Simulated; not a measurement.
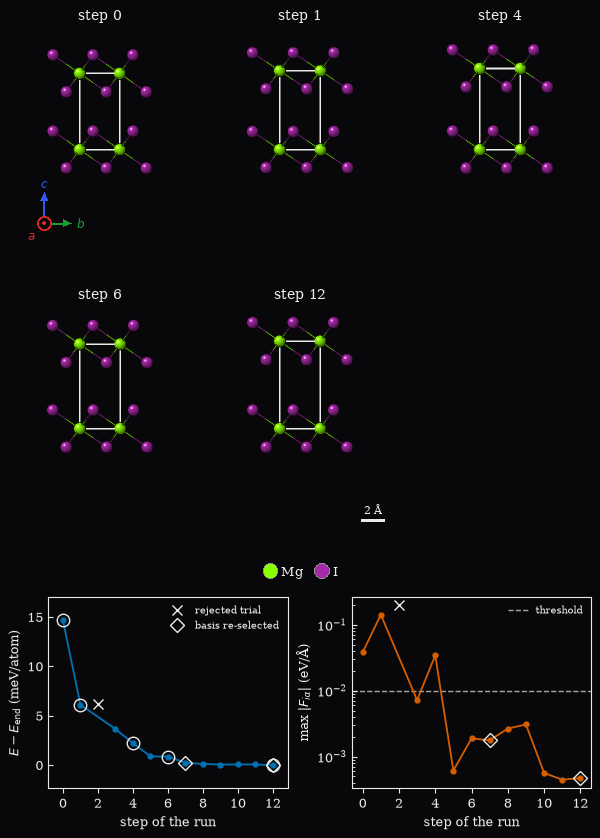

Frames of a relaxation of a crystal of MgI2 (built on the database_164 type), marked on the history of the run. Style: ball-and-stick. Shown: the cell of the calculation, along the a axis.

Case: structure reported for this formula (P-3m1, No. 164).

Theory: DFT PBE, scalar-relativistic, plane waves, PAW. Settings: plane-wave cutoff 420 eV; k-point mesh 6 × 6 × 4; occupations gaussian; smearing width 0.02 eV; no spin polarisation; cell and atoms relaxed; force threshold 0.01 eV/Å; at most 80 steps.

Describe the path.

Answer. The largest moves relative to the cell, 0.24 Å, are those of I atoms. Mg stays in place. Cell: a = b 4.154 → 4.208 Å (+1.3 %), c 6.862 → 7.874 Å (+14.7 %). Volume +17.7 %. Among the contacts that change: I–Mg 2.918 → 2.950 Å. The space group stays P-3m1 (No. 164). Over 9 accepted moves (12 points after the start) the energy falls by 14.7 meV per atom. The largest force component goes from 0.038 to 0.00048 eV/Å. Pressure: 1.27 GPa at the start and 0.00 GPa at the end. The line search rejected the trial step at point 2 of the run, counted from 0. At 2 points the geometry stayed and the basis and grid were re-selected for the new cell (energy shift of 0.6 meV per atom at most each time). Energy changes below include the shifts from bases selected anew. From step 0 to 1: I atoms move most (0.10 Å), volume +7.6 %, energy −8.6 meV per atom. From step 1 to 4: volume +2.4 %, energy −3.9 meV per atom. From step 4 to 6: I atoms move most (0.07 Å), volume +3.4 %, energy −1.4 meV per atom. From step 6 to 12: I atoms move most (0.06 Å), volume +3.4 %, energy −0.9 meV per atom.

| step | E − E(0), meV/atom | largest force component, eV/Å | pressure, GPa | volume, Å³/atom | note |
| --- | --- | --- | --- | --- | --- |
| 0 | 0.00 | 0.0383 | 1.27 | 34.177 |  |
| 1 | -8.58 | 0.1429 | 0.45 | 36.766 |  |
| 2 | -8.49 | 0.1970 | -0.70 | 37.803 | rejected |
| 3 | -11.04 | 0.0072 | 0.05 | 37.070 |  |
| 4 | -12.46 | 0.0345 | -0.09 | 37.664 |  |
| 5 | -13.81 | 0.0006 | 0.00 | 38.740 |  |
| 6 | -13.84 | 0.0019 | 0.01 | 38.930 |  |
| 7 | -14.45 | 0.0018 | 0.03 | 38.930 | same geometry, new basis |
| 8 | -14.58 | 0.0027 | 0.03 | 39.328 |  |
| 9 | -14.64 | 0.0031 | 0.02 | 39.924 |  |
| 10 | -14.63 | 0.0006 | 0.01 | 40.161 |  |
| 11 | -14.62 | 0.0004 | 0.00 | 40.242 |  |
| 12 | -14.71 | 0.0005 | 0.00 | 40.242 | same geometry, new basis |

The PBE cell relaxation behind this (3 atoms in its input) took 62 s of wall time on one thread of Arm Neoverse V1, with a peak memory of 0.39 GiB. The command was `dft run input.yaml --threads 1 --pin off --max-ram 2560MiB --backend cpu --events-out ev --progress --plain --runs-dir out`. The host was shared, so the time is rough. The program was a development build.
